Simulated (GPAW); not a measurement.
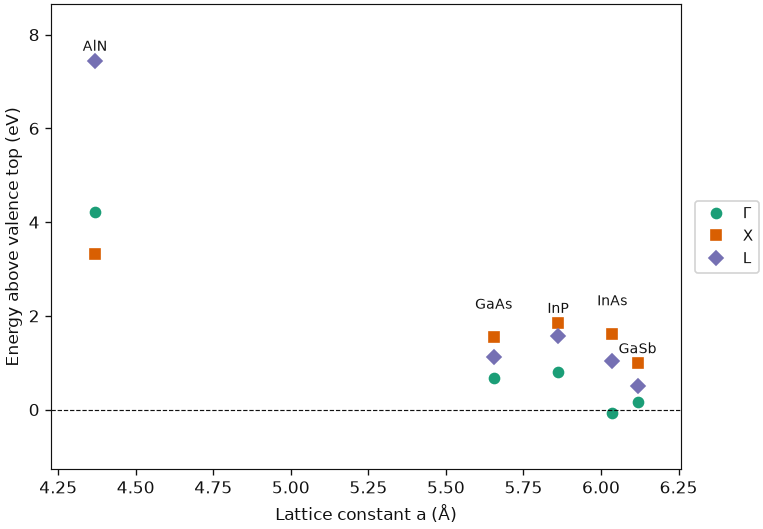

Lowest conduction level at each named k point, counted from the valence-band top at Γ, for five zincblende crystals against the lattice constant, each in its database cell. A negative value at Γ means that the s-like level, then filled, lies under the p-like triplet: the bands are inverted and there is no gap. All by GPAW with revPBE, without spin-orbit coupling, no moments; potentials: the program's PAW data sets (release 1.2.1) made for this functional.

Question: Does the value at Γ follow the lattice constant?

Answer: Closely: it falls by about 2.4 eV per Å (correlation −0.99). More than one element changes from compound to compound, so size isn't the only cause. The lowest value is −0.07 eV (InAs) and the highest 4.21 eV (AlN).

Question: With the valence top at Γ, which of these have their lowest conduction level there too?

Answer: GaAs, InP and GaSb (direct among these points); AlN has it at X. InAs is inverted, with no gap.

| compound | a (Å) | k mesh | Γ (eV) | X (eV) | L (eV) |
| --- | --- | --- | --- | --- | --- |
| AlN | 4.368 | 10×10×10 | 4.21 | 3.33 | 7.44 |
| GaAs | 5.654 | 8×8×8 | 0.68 | 1.55 | 1.11 |
| InP | 5.861 | 8×8×8 | 0.81 | 1.85 | 1.58 |
| InAs | 6.036 | 8×8×8 | −0.07 | 1.62 | 1.05 |
| GaSb | 6.118 | 8×8×8 | 0.16 | 0.99 | 0.50 |

Spin-orbit coupling is left out, which matters for Sb, In and As. LDA, GGA and most meta-GGA functionals understate gaps. The usual form of AlN is wurtzite. GaAs: the potentials hold the d shell of Ga in the core, which widens gaps. Measured InAs has a positive gap at its own volume; this functional understates it. The cells aren't all at rest for this functional, so they lie at different pressures.

Timing: 5 timed runs behind this (inputs of 2 atoms) took 16 to 58 s of wall time each (median 34 s), on one thread of Arm Neoverse V1 or Arm Neoverse V2. The hosts were shared with other jobs.
